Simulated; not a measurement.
**ZrPRu: density, localisation and related maps**

Input file:

```
crystal:
  lattice:
    - [6.1922, 0.0, 0.0]
    - [-3.0961, 5.3626025053, 0.0]
    - [0.0, 0.0, 3.5127]
  atoms:
    - { symbol: Zr, position: [0.4159453564, 0.4159453564, 0.0] }
    - { symbol: Zr, position: [0.5840546436, 0.0, 0.0] }
    - { symbol: Zr, position: [0.0, 0.5840546436, 0.0] }
    - { symbol: P, position: [0.6666666667, 0.3333333333, 0.5] }
    - { symbol: P, position: [0.3333333333, 0.6666666667, 0.5] }
    - { symbol: P, position: [0.0, 0.0, 0.0] }
    - { symbol: Ru, position: [0.7558037167, 0.7558037167, 0.5] }
    - { symbol: Ru, position: [0.2441962833, 0.0, 0.5] }
    - { symbol: Ru, position: [0.0, 0.2441962833, 0.5] }
basis:
  ecutwfc: 420
kpoints:
  mp_grid: { grid: [9, 9, 10] }
hamiltonian:
  xc: lda
scf:
  occupations: { method: gaussian, width: 0.15 }
output:
  forces: true
  stress: true
  eigenvalues: true
  write_density: true
  write_potential: true
  elf: true
  volumetric_format: npy
```

Run with:

```sh
dft run input.yaml --threads 4 --pin off --max-ram 8192MiB --backend cpu --events-out ev --progress --plain --runs-dir out
```

Below, planes, directions and counts refer to the conventional cell (a = 6.19 Å, b = 6.19 Å, c = 3.51 Å, α = 90.00°, β = 90.00°, γ = 120.00°).

Space group P-62m; a cell that goes back to a database of computed crystals (as listed there, or changed since), not necessarily the ambient phase; computed pressure about 39 GPa in this cell; computed without spin polarisation.

Method: DFT LDA, scalar-relativistic, plane waves, PAW.

The density is the valence pseudo-density of a PAW calculation; it isn't the true density close to the nuclei.

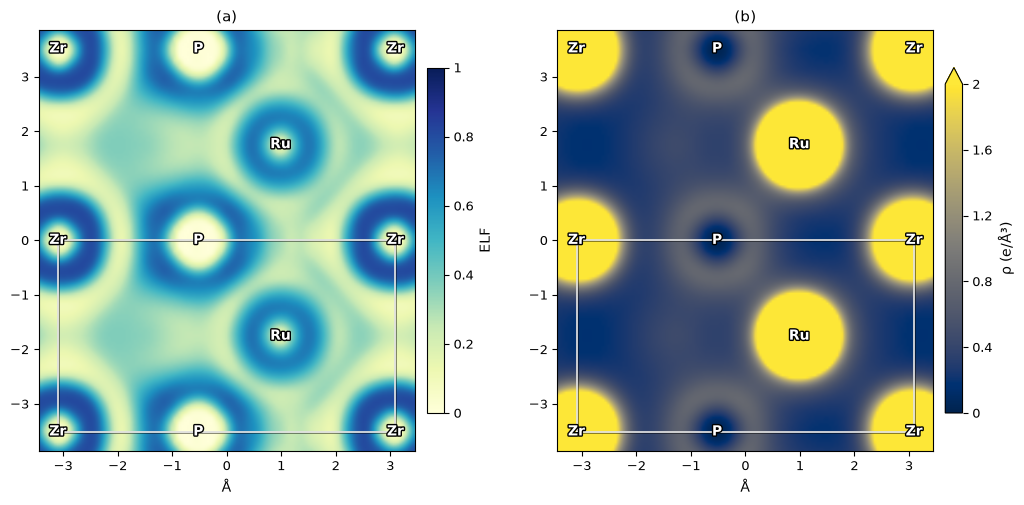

Figure 1. (a) electron localisation function; (b) valence pseudo-density on the (100) plane of the conventional cell.

Read the bonding off the picture.

Atoms in the plane: Zr, P and Ru.
P–Ru (2.32 Å): ρ at the midpoint is about 0.67 e/Å³; the ELF peaks at about 0.70 in the valence shell of P, 0.8 Å from its nucleus, and is about 0.35 at the midpoint.
Zr–P (2.58 Å): ρ is about 0.37 e/Å³ halfway; the ELF peaks at about 0.70 in the valence shell of P, 0.8 Å from its nucleus, and is about 0.20 at the midpoint.
Zr–Ru (2.74 Å): ρ is about 0.37 e/Å³ halfway; the ELF is about 0.30 at the midpoint (no localised pair shows between them).
Between the atoms the lowest density in this plane is 0.17 e/Å³.
The features right at Zr and Ru lie inside the PAW spheres, where the map follows smoothed inner orbitals and isn't to be read closely.

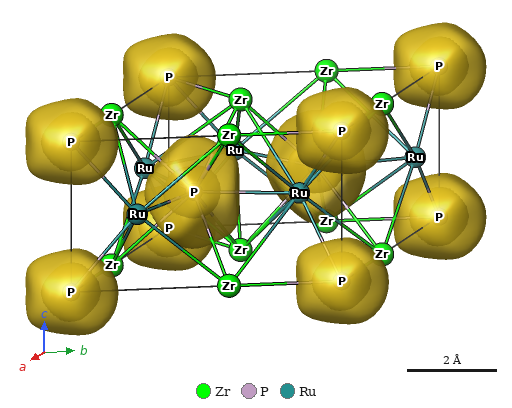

Figure 2. Isosurface of the ELF at 0.6 (yellow), seen slightly off an axis. Only the valence region is drawn (cores and ρ < 0.01 e/Å³ removed). Sticks mark near contacts.

Describe the localisation domains.

At this value the surface marks out three regions wrapped around P (the valence shell of each), counted in one cell of 9 atoms. Any copies at cell faces, edges or corners count once. Profiles from the grid: Zr–P (2.56 Å): the ELF peaks at about 0.70 in the valence shell of P, 0.8 Å from its nucleus, and is about 0.25 at the midpoint.

Does the calculation give a band gap?

It is gapless in this calculation (a metal or semimetal).

Timing: the LDA single point behind this (9 atoms in its input) took 7.8 s of wall time on 4 threads of Intel Xeon 6975P-C (Granite Rapids), with a peak memory of 0.76 GiB. The host was shared, so the time is rough. The program was a development build.
